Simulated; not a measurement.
A structure file:

```cif
data_structure
_symmetry_space_group_name_H-M 'P 1'
_symmetry_Int_Tables_number 1
_cell_length_a 3.0300
_cell_length_b 3.0300
_cell_length_c 13.5655
_cell_angle_alpha 90.000
_cell_angle_beta 90.000
_cell_angle_gamma 120.000
_cell_volume 107.86
loop_
_atom_site_label
_atom_site_type_symbol
_atom_site_fract_x
_atom_site_fract_y
_atom_site_fract_z
_atom_site_occupancy
Ti1 Ti 0.33333 0.66667 0.08437 1
Ti2 Ti 0.66667 0.33333 0.58437 1
Ti3 Ti 0.66667 0.33333 0.91563 1
Ti4 Ti 0.33333 0.66667 0.41563 1
Al1 Al 0.33333 0.66667 0.75000 1
Al2 Al 0.66667 0.33333 0.25000 1
C1 C 0.00000 0.00000 0.00000 1
C2 C 0.00000 0.00000 0.50000 1
```

Question: Summarise the structure in words.

Answer: The stoichiometry is Ti2AlC. The space group is P6_3/mmc (No. 194); the lattice is primitive hexagonal. The cell comprises 2 formula units: 4 Ti, 2 Al, 2 C. Each Ti has three Ti, three Al and three C (2.88 Å to Ti, 2.85 Å to Al, 2.09 Å to C). Each Al is bonded to six Ti at 2.85 Å. The coordination shell of C holds six Ti in an octahedral arrangement at 2.09 Å. Some metal-metal contacts may not be counted. The bonds build a three-dimensional framework.

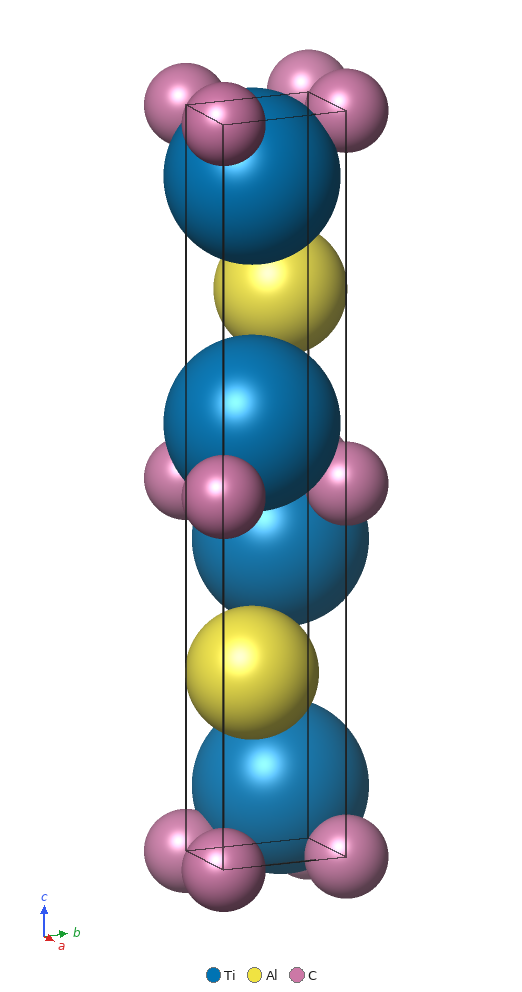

Drawn in the space-filling manner and seen slightly off an axis. The outline marks the conventional unit cell. Colours: titanium blue, aluminium yellow, carbon pink.

The cell started as a structure listed in the Materials Project. It was relaxed with the program, DFT PBE+D3(BJ), scalar-relativistic, plane waves, PAW.

Cost: a run of the PBE+D3(BJ) cell relaxation behind this (8 atoms in its input) took 54 s (wall time) on 2 threads of Arm Neoverse V1, with a peak memory of 0.53 GiB. Command: `dft run input.yaml --threads 2 --pin off --max-ram 5120MiB --backend cpu --events-out ev --progress --plain --runs-dir out`. The host was shared, and the program was a development build.
